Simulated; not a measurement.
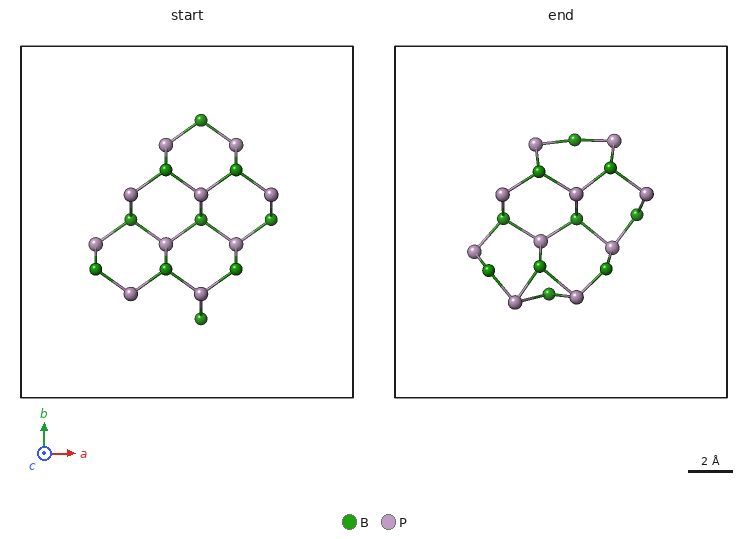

The structure of a wire of composition BP before (left) and after (right) a relaxation, at one scale.

Style: ball-and-stick. Shown: the 2 repeat of the cell, with the vacuum cut short (origin shifted), along the c axis.

Case: wire along [1 1 0], 20 atoms a period.

The calculation used DFT PBE, scalar-relativistic, plane waves, PAW.

Input file:
```yaml
crystal:
  lattice:
    - [17.0, 0.0, 0.0]
    - [0.0, 18.4, 0.0]
    - [0.0, 0.0, 3.2161364922]
  atoms:
    - { symbol: B, position: [0.5472961249, 0.7471904264, 0.0], spin: 0.3 }
    - { symbol: B, position: [0.5472961249, 0.5, 0.0], spin: 0.3 }
    - { symbol: B, position: [0.5472961249, 0.2528095736, 0.0], spin: 0.3 }
    - { symbol: P, position: [0.5472961249, 0.5617976066, 0.5], spin: 0.3 }
    - { symbol: P, position: [0.5472961249, 0.3146071802, 0.5], spin: 0.3 }
    - { symbol: B, position: [0.4527038751, 0.6235952132, 0.5], spin: 0.3 }
    - { symbol: B, position: [0.4527038751, 0.3764047868, 0.5], spin: 0.3 }
    - { symbol: P, position: [0.2635193756, 0.4382023934, 1.0], spin: 0.3 }
    - { symbol: P, position: [0.6418883747, 0.6853928198, 0.0], spin: 0.3 }
    - { symbol: P, position: [0.6418883747, 0.4382023934, 0.0], spin: 0.3 }
    - { symbol: B, position: [0.2635193756, 0.3764047868, 0.5], spin: 0.3 }
    - { symbol: B, position: [0.6418883747, 0.6235952132, 0.5], spin: 0.3 }
    - { symbol: B, position: [0.6418883747, 0.3764047868, 0.5], spin: 0.3 }
    - { symbol: P, position: [0.4527038751, 0.6853928198, 1.0], spin: 0.3 }
    - { symbol: P, position: [0.4527038751, 0.4382023934, 1.0], spin: 0.3 }
    - { symbol: B, position: [0.3581116253, 0.5, 1.0], spin: 0.3 }
    - { symbol: B, position: [0.7364806244, 0.5, 0.0], spin: 0.3 }
    - { symbol: P, position: [0.3581116253, 0.5617976066, 0.5], spin: 0.3 }
    - { symbol: P, position: [0.3581116253, 0.3146071802, 0.5], spin: 0.3 }
    - { symbol: P, position: [0.7364806244, 0.5617976066, 0.5], spin: 0.3 }
basis:
  ecutwfc: 420
kpoints:
  mp_grid: { grid: [1, 1, 10] }
hamiltonian:
  xc: pbe
scf:
  occupations: { method: gaussian, width: 0.05 }
  lower_state_search: "off"
output:
  forces: true
  stress: true
  eigenvalues: true
  populations: true
  write_density: true
  write_potential: true
  elf: true
  volumetric_format: npy
magnetization:
  spin_polarized: true
relax:
  adjacent_minimum: "off"
  f_tol: 0.02
  max_steps: 45
  cell: { fix: [a, b, alpha, beta, gamma], stress_tol: 0.03 }
```

Command:
```bash
dft run input.yaml --threads 4 --pin off --max-ram 11264MiB --backend cpu --events-out ev --progress --plain --runs-dir out
```

> Describe what moved and what it gained.

The atom that moves furthest relative to the structure's centre is B3 (1.65 Å). Largest moves by element: B 1.65 Å, P 0.61 Å. Along the periodic axis the drawn cell goes c 6.432 → 6.376 Å (−0.9 %). Near-neighbour distances that change, for instance: B3–P19 3.771 → 2.259 Å, B3–P15 3.771 → 2.446 Å, B3–B7 3.216 → 2.077 Å, P5–P19 3.216 → 2.826 Å. New near contacts form: B3–P19 (3.77 → 2.26 Å). Among the angles between lasting bonds that change: P9–B1–P14 109.5° → 171.6°, B3–P5–B7 109.5° → 58.6°, B7–P19–B11 109.5° → 74.3°. The energy falls by 4.463 eV per cell of the calculation in 22 accepted moves (26 points after the start). Largest force component: 2.8 eV/Å at the start, 0.012 eV/Å at the end. The line search rejected the trial steps at points 6, 8, 19 of the run, counted from 0. The SCF was repeated once at an unchanged geometry on a basis and grid sized afresh for the cell, which shifted the energy by 1.4 meV per cell of the calculation at most. The program noted that the starting moments weren't kept. The run took 10 min on 4 threads of Intel(R) Xeon(R) 6975P-C (Granite Rapids), with other jobs on the host, peak memory 2.1 GiB.
